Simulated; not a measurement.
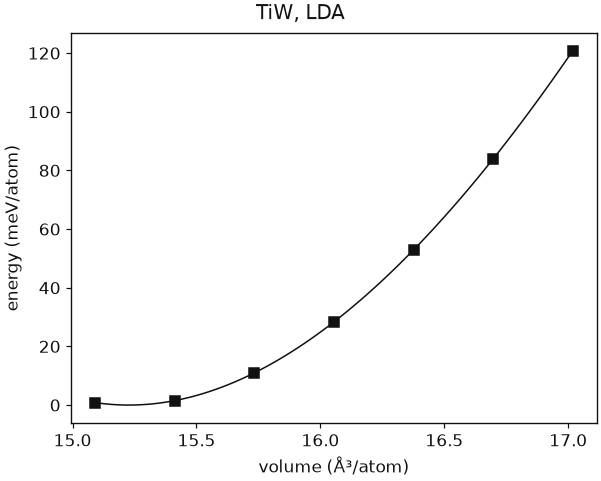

Plotted: energy against volume for TiW, space group Cmmm (No. 65).

Structure:
```cif
data_structure
_symmetry_space_group_name_H-M 'P 1'
_symmetry_Int_Tables_number 1
_cell_length_a 2.7610
_cell_length_b 2.7610
_cell_length_c 4.4681
_cell_angle_alpha 90.000
_cell_angle_beta 90.000
_cell_angle_gamma 109.490
_cell_volume 32.11
loop_
_atom_site_label
_atom_site_type_symbol
_atom_site_fract_x
_atom_site_fract_y
_atom_site_fract_z
_atom_site_occupancy
W1 W 0.50000 0.50000 0.50000 1
Ti1 Ti 0.00000 0.00000 0.00000 1
```

How it was computed, with an electronic-structure code: plane-wave DFT, no spin polarisation; energies at scaled volumes of the given cell, shape and fractions fixed, counted from the fit's minimum, third-order Birch-Murnaghan fit. Level: LDA.

k mesh 10×10×6; occupations Fermi–Dirac; smearing width 0.05 eV; potentials built-in PAW; wave cutoff 420 eV; density cutoff 1680 eV.

This calculation gives: equilibrium volume 15.23 Å³/atom and bulk modulus 220 GPa.

Now the level changes from LDA to r2SCAN. The second calculation uses wave cutoff 500.0 eV. Predict the effect.

The equilibrium volume rises from 15.23 to 15.99 Å³/atom (+5.0 %) and the bulk modulus falls from 220 to 206 GPa (−6.4 %).

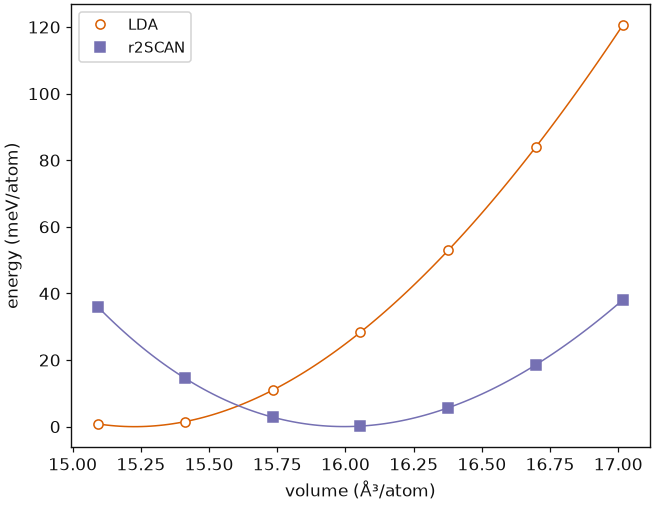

The two results together.

For both, limits of the calculation: the atomic fractions, and in a volume scan the shape, are frozen while scaling, which makes layered, chain and framework solids too stiff.

V0 and the bulk modulus come from third-order Birch–Murnaghan fits.

Wall times with 2 atoms in the input: LDA single point (7 runs), 2 to 2.9 s each; r2SCAN single point (7 runs), 5.2 to 6.5 s each; LDA equation of state, 17 s; r2SCAN equation of state, 41 s. They ran on 2 threads of Arm Neoverse V1. The times give a sense of scale, and aren't a controlled comparison. The hosts were shared with other jobs. The program was a development build.
